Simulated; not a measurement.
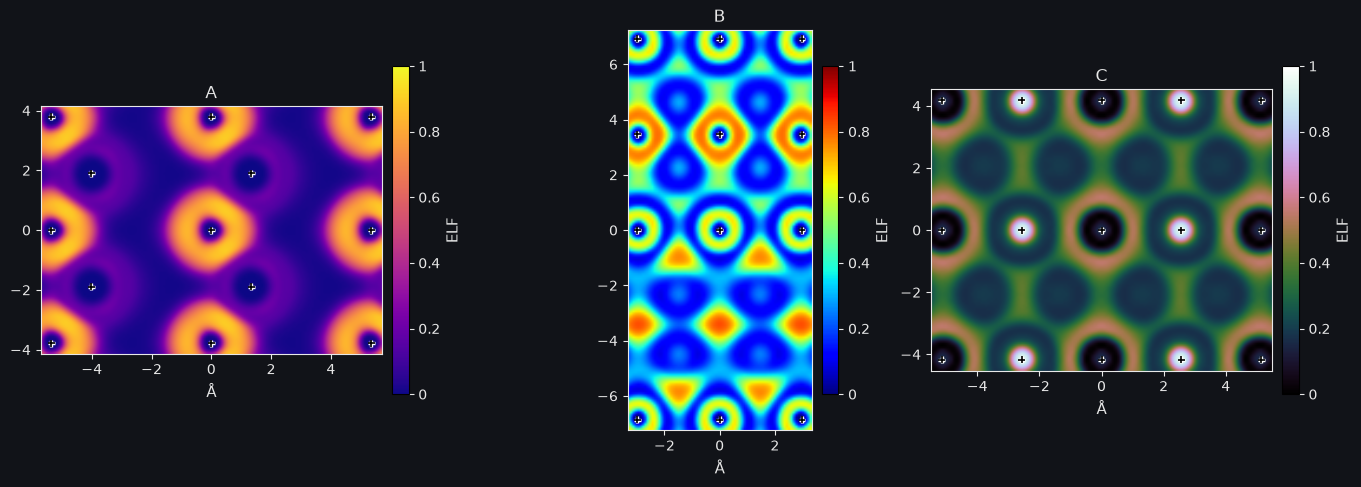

The ELF of 3 systems, each on a plane through atoms (crosses mark nuclei in the plane).

All numbers below come from DFT PBEsol, scalar-relativistic, plane waves, PAW.

System 1: Ti$_{2}$C, the (100) plane of the conventional cell. Space group R-3m; a cell that goes back to a database of computed crystals (as listed there, or changed since), not necessarily the ambient phase; computed pressure about 15 GPa in this cell; computed without spin polarisation.

```yaml
crystal:
  lattice:
    - [2.97992, 0.00000, 0.00000]
    - [-1.48996, 2.58069, 0.00000]
    - [0.00000, 0.00000, 13.78699]
  atoms:
    - { symbol: Ti, position: [0.00000, 0.00000, 0.24896] }
    - { symbol: Ti, position: [0.66667, 0.33333, 0.58229] }
    - { symbol: Ti, position: [0.33333, 0.66667, 0.91563] }
    - { symbol: Ti, position: [0.66667, 0.33333, 0.08437] }
    - { symbol: Ti, position: [0.33333, 0.66667, 0.41771] }
    - { symbol: Ti, position: [0.00000, 0.00000, 0.75104] }
    - { symbol: C, position: [0.33333, 0.66667, 0.16667] }
    - { symbol: C, position: [0.00000, 0.00000, 0.50000] }
    - { symbol: C, position: [0.66667, 0.33333, 0.83333] }
```

System 2: AlCu$_{3}$, the (100) plane of the conventional cell. Space group P6₃/mmc; a cell that goes back to a database of computed crystals (as listed there, or changed since), not necessarily the ambient phase; computed without spin polarisation.

```cif
data_structure
_symmetry_space_group_name_H-M 'P 1'
_symmetry_Int_Tables_number 1
_cell_length_a 5.1407
_cell_length_b 5.1407
_cell_length_c 4.1788
_cell_angle_alpha 90.000
_cell_angle_beta 90.000
_cell_angle_gamma 120.000
_cell_volume 95.64
loop_
_atom_site_label
_atom_site_type_symbol
_atom_site_fract_x
_atom_site_fract_y
_atom_site_fract_z
_atom_site_occupancy
Al1 Al 0.66667 0.33333 0.25000 1
Al2 Al 0.33333 0.66667 0.75000 1
Cu1 Cu 0.33062 0.16531 0.75000 1
Cu2 Cu 0.83469 0.16531 0.75000 1
Cu3 Cu 0.83469 0.66938 0.75000 1
Cu4 Cu 0.66938 0.83469 0.25000 1
Cu5 Cu 0.16531 0.83469 0.25000 1
Cu6 Cu 0.16531 0.33062 0.25000 1
```

System 3: ZnS, the (011) plane of the conventional cell. Space group F-43m.

> Which map belongs to which system?

Panel A is system 3, ZnS: the plane holds S and Zn. Zn–S (2.32 Å): the ELF peaks at about 0.90 in the valence shell of S, 0.8 Å from its nucleus, and is about 0.55 at the midpoint. Panel B is system 1, Ti$_{2}$C: the plane holds Ti and C. Panel C is system 2, AlCu$_{3}$: the plane holds Al and Cu. Al–Cu (2.57 Å): the ELF is about 0.40 at the midpoint.

Time and hardware: 3 timed runs behind this (inputs of 2 to 8 atoms) needed 8.5 to 78 s of wall time each, on 1 to 2 threads of various AMD EPYC, Arm Neoverse and Intel Xeon processors. Launch command of the longest: `dft run input.yaml --threads 2 --pin off --max-ram 7168MiB --backend cpu --events-out ev --progress --plain --runs-dir out`. The hosts were shared with other jobs. The program was a development build.
